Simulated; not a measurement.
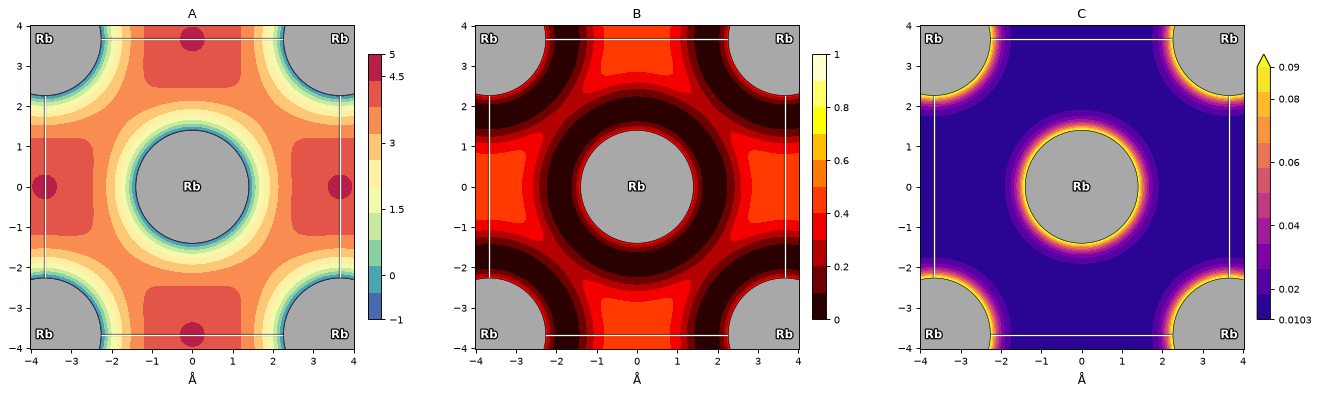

Rb: 3 fields on the (100) plane of the conventional cell, with unlabelled colour scales. Grey discs cover the atomic cores.

Space group Fm-3m; a cell that goes back to a database of computed crystals (as listed there, or changed since), not necessarily the ambient phase.

All numbers below come from an electronic-structure code, Kohn-Sham DFT of a periodic cell, PBE, built-in PAW.

> Match the panels to the quantities (electron localisation function, electrostatic potential energy of an electron and valence pseudo-density).

Panel A: electrostatic potential energy of an electron (low next to the atoms, rising into the space between them). Panel B: electron localisation function. Panel C: valence pseudo-density. From the grid: Rb–Rb (5.18 Å): the density is about 0.01 e/Å³ at the midpoint; the ELF is about 0.25 at the midpoint (no shared electron pair shows on this line).

The PBE single point behind this needed 0.79 s on 2 threads of Arm Neoverse V1, with a peak memory of 0.29 GiB. Launch command: `dft run input.yaml --threads 2 --pin off --max-ram 5120MiB --backend cpu --events-out ev --progress --plain --runs-dir out`. The host was shared, and the program was a development build.
